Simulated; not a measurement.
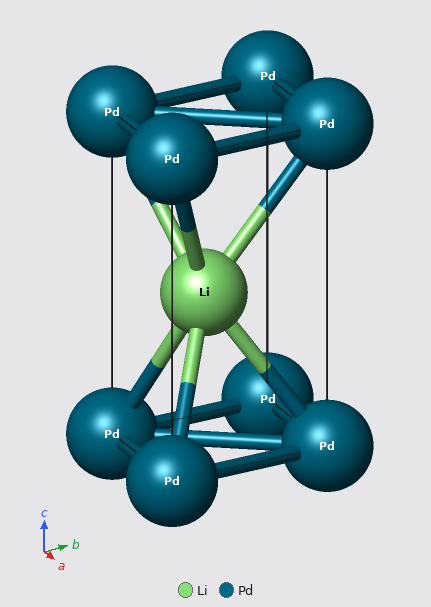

Ball-and-stick representation of a periodic structure, projected slightly off an axis. Atoms at the boundary of the conventional unit cell (the box) are drawn once for each face, edge or corner they touch. Cell: a = 2.80 Å, b = 2.80 Å, c = 4.16 Å, α = 90.00°, β = 90.00°, γ = 120.00°.

The starting point was a structure as deposited in the Crystallography Open Database. Earlier steps of the study may have refined or changed the cell and positions. It was run through an electronic-structure code as a DFT input.

Summary of the structure:

The structure is one of LiPd. The atoms follow space group P-6m2 (No. 187); the Bravais lattice is primitive hexagonal. In the cell are 1 Li, 1 Pd, which makes 1 formula unit. The neighbours of Li are six Li and six Pd in a distorted anticuboctahedral arrangement (about 2.8 Å to Li, 2.6 Å to Pd). Pd bonds to six Li and six Pd in a distorted anticuboctahedral arrangement (about 2.6 Å to Li, 2.8 Å to Pd). The bonds build a three-dimensional framework.

The calculation used DFT PBE, scalar-relativistic, plane waves, PAW, with wavefunction cutoff 420 eV, an 18×18×10 mesh of k-points, Gaussian smearing of 0.1 eV, no spin polarisation.

Metal or not?

A metal: bands cross the Fermi level.

List the Bader charges.

Li +0.83 e; Pd -0.83 e.

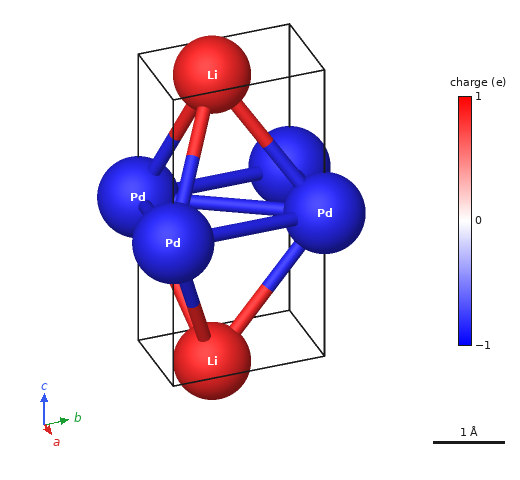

The atoms coloured by those charges. The run's cell of 2 atoms is drawn, so axes and origin can differ from the first picture.

Is the structure in equilibrium?

Yes. All forces vanish to within 0.01 eV/Å. The pressure is 0.0 GPa, close to zero.

Time and hardware: the PBE single point behind this (2 atoms in its input) needed 28 s (wall time) on one thread (processor not recorded). The program was a development build.
